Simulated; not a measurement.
V

Input file:

```
crystal:
  lattice:
    - [-1.532910178, 1.532910178, 1.532910178]
    - [1.532910178, -1.532910178, 1.532910178]
    - [1.532910178, 1.532910178, -1.532910178]
  atoms:
    - { symbol: V, position: [0.0, 0.0, 0.0], spin: 1.5 }
magnetization:
  spin_polarized: true
kpoints:
  mp_grid: { grid: [19, 19, 19] }
scf:
  occupations: { method: fermi_dirac, width: 0.03 }
hamiltonian:
  xc: pbe
  pseudopotentials: { kind: paw }
output:
  forces: true
  stress: true
  eigenvalues: true
  efg: { contact_densities: true }
  write_density: true
  write_potential: true
  elf: true
  volumetric_format: npy
```

Launched as:

```sh
dft run input.yaml --threads 1 --pin off --max-ram 3072MiB --backend cpu --events-out ev --progress --plain --runs-dir out
```

Below, planes, directions and counts refer to the conventional cell (a = 3.07 Å, b = 3.07 Å, c = 3.07 Å, α = 90.00°, β = 90.00°, γ = 90.00°).

Space group Im-3m; computed pressure about −11 GPa in this cell; the program warned that a starting moment wasn't kept; spin-polarised, but the moments vanished.

Theory: DFT, PBE, PAW with the program's default frozen-core files, scalar-relativistic.

Question: What can the converged valence pseudo-density and electron localisation function tell about the bonding?

Answer: V–V (2.66 Å): ρ is about 0.26 e/Å³ halfway; the ELF is about 0.25 at the midpoint: no localised pair shows between them.

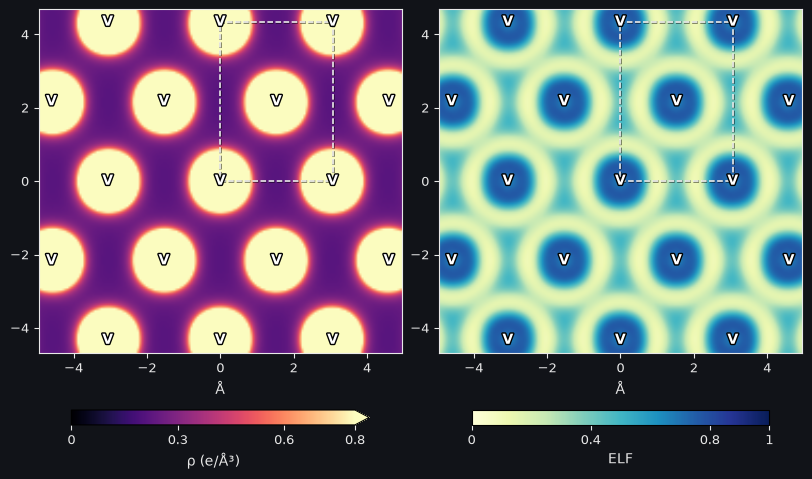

Computed valence pseudo-density and electron localisation function on the (11̄0) plane of the conventional cell, in this order. 

Cost: a run of the calculation behind this took 7.3 s of wall time on one thread of Arm Neoverse V2, with a peak memory of 0.39 GiB. The host was shared, so the time is rough. The program was a development build.
